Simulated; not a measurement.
## A point defect in GeSb4Te7: an electron-density study

Supercell: a = 8.58 Å, b = 8.58 Å, c = 24.64 Å, α = 90.00°, β = 90.00°, γ = 120.00°.

Computed with an electronic-structure code, DFT PBE, scalar-relativistic, plane waves, PAW.

Core electrons are frozen (PAW), so the maps are meaningful between the atoms, not at the nuclei.

### 1. The defect

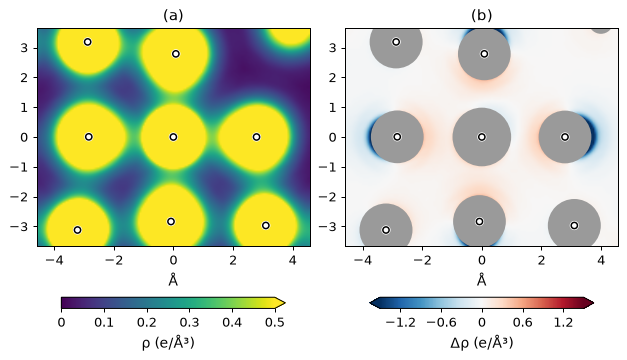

A point defect in GeSb4Te7, in a 48-site supercell (relaxed): (a) valence pseudo-density and (b) its difference from the perfect crystal, on a plane through the defect site (centre) and two of its neighbours; periodic copies of the defect may show near the edges. Circles mark nuclei; grey discs cover the cores in (b).

Host space group P-3m1; k mesh 3×3×1, Gaussian smearing of 0.05 eV; spin-polarised. The host cell comes from a database of computed structures, not from a measurement. Periodic copies of the defect are only 8.6 Å apart, so its states may overlap. The defect started at one place with small seeded moments; other sites and spin states weren't tried.

Question: Which defect is it: interstitial H, a germanium vacancy or W on an antimony site?

Answer: W on an antimony site: the site holds an atom whose density differs from that of its host twins. Counted by group (filled d shells left out), the cell holds 1 valence electron more than the perfect one.

### 2. Spin

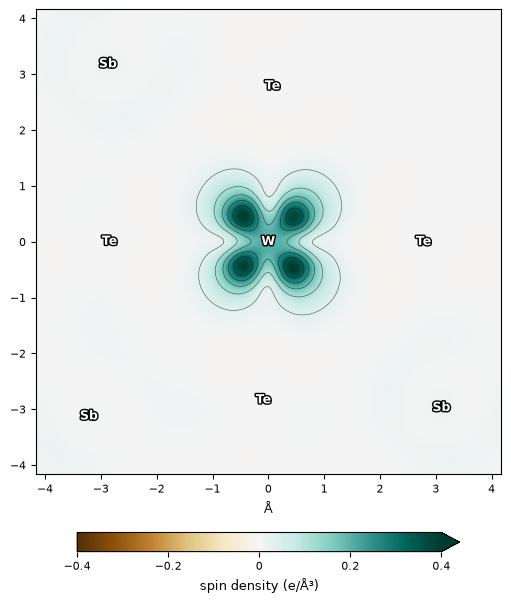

W on an antimony site in GeSb4Te7 (48-site supercell, relaxed). Spin density (up less down): a map on a plane through the defect site (centre) and two of its neighbours; periodic copies of the defect may show near the edges.

Question: How large is the moment, and where does it sit?

Answer: The supercell carries 3.0 μB. The unpaired spin is localised: about 95 % of it stands above the even share that like atoms far from the site hold, and about 70 % lies on the seven atoms within 2.9 Å of the site, out of 48. The largest shares are on the W atom at the site (60 %). Shares are sums over atomic cells sized by the Bader volumes, so neighbours' cells catch the tails of the central atom's orbitals, and their own moments can be near zero or opposite.

### 3. Changing the charge

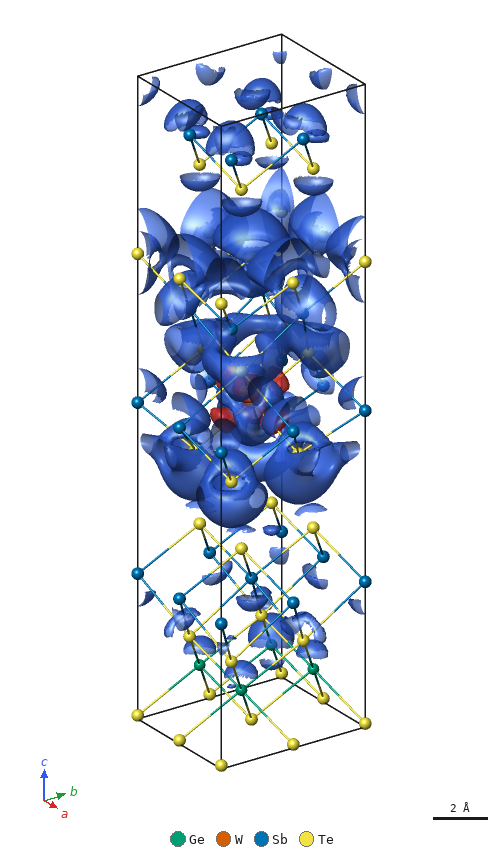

*W on an antimony site in GeSb4Te7 (48-site supercell, charge +1 at the neutral defect's positions). Change of density from the neutral defect, for each electron removed, positive where density is lost: blue surfaces at +0.0015 and red ones at −0.0015 1/Å³, in the supercell (defect at the centre) seen slightly off an axis (the regions close to the nuclei are left out). Cores are masked to 0.8 Å (Ge), 1.0 Å (W), 0.9 Å (Sb) and 0.9 Å (Te).*

Host space group P-3m1; k mesh 3×3×1, Gaussian smearing of 0.05 eV; spin-polarised; the charge is compensated by a uniform background, with no correction for the cell's size. The host cell comes from a database of computed structures, not from a measurement. Periodic copies of the defect are only 8.6 Å apart, so its states may overlap. The defect started at one place with small seeded moments; other sites and spin states weren't tried.

Question: Where does the charge come from or go?

Answer: The map is the change of the whole density, so it holds the host's screening as well as the carrier: about 20 % of it stands above the even share that like atoms far from the site hold, and about 20 % lies on the seven atoms within 2.9 Å of the site, out of 48.
Shares are sums over atomic cells sized by the Bader volumes.
The moment goes from 3.0 to 2.1 μB.
The moment changes by about one μB, so the electron removed is of one spin; this alone doesn't say whether it belongs to the defect or to a host band.

Run times: 4 timed runs behind this (inputs of 48 atoms) needed 13 s to 8.6 min of wall time each, on 8 threads of Intel Xeon 6975P-C (Granite Rapids). Launch command: `dft run input.yaml --threads 8 --pin off --max-ram 16384MiB --backend cpu --events-out ev --progress --plain --runs-dir out`. The machines were shared, and the program was a development build.
